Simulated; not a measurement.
The cell of BaTiO3 in space group Pm-3m. Source of the atomic positions: the end point of a relaxation with the program, DFT, PBE, plane waves, PAW.

```xyz
5
Lattice="4.0193 0.0000 0.0000 0.0000 4.0193 0.0000 0.0000 0.0000 4.0193" Properties=species:S:1:pos:R:3 pbc="T T T"
Ba    2.0096    2.0096    2.0096
Ti    0.0000    0.0000    0.0000
O     2.0096    0.0000    0.0000
O     0.0000    2.0096    0.0000
O     0.0000    0.0000    2.0096
```

Bond valence s = exp((R0 − d)/b), R0 fitted to published crystal structures with b = 0.37 Å, summed over all anions within 5 Å; R0 in Å: Ba2+–O 2.279; Ti4+–O 1.801.

Calculate the bond-valence sums (anions within 5 Å).

Answer.
```csv
site,"x, y, z",formal valence,bond-valence sum,difference
Ba1,"0.500, 0.500, 0.500",+2,2.64,0.64
Ti1,"0.000, 0.000, 0.000",+4,3.43,-0.57
O1,"0.500, 0.000, 0.000",−2,2.02,0.02
```

The global instability index (root mean square of the differences over all atoms) is 0.38 v.u.: above 0.2, which by the usual rule of thumb marks a strained structure, or a parameter that doesn't suit the bond. Cells relaxed with PBE tend to have slightly long bonds, which would lower such sums; a cell held at other lengths needn't follow.

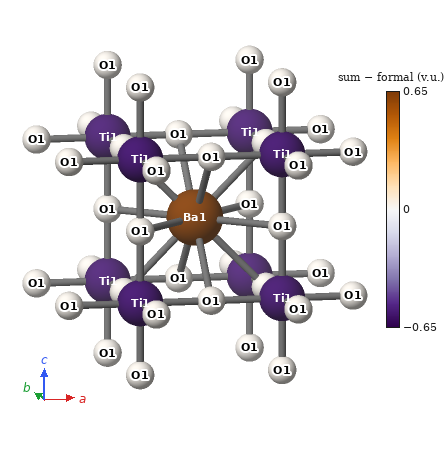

Atoms coloured by sum less the size of the formal valence, view slightly off an axis.

Timing: the PBE relaxation behind this (5 atoms in its input) took 8.2 s (wall time) on 2 threads of AMD EPYC 7R13 (Zen 3). Launch command: `dft run input.yaml --threads 2 --pin off --max-ram 29491MiB --backend cpu --events-out ev --progress --plain --runs-dir out`. The host was shared with other jobs. The program was a development build.
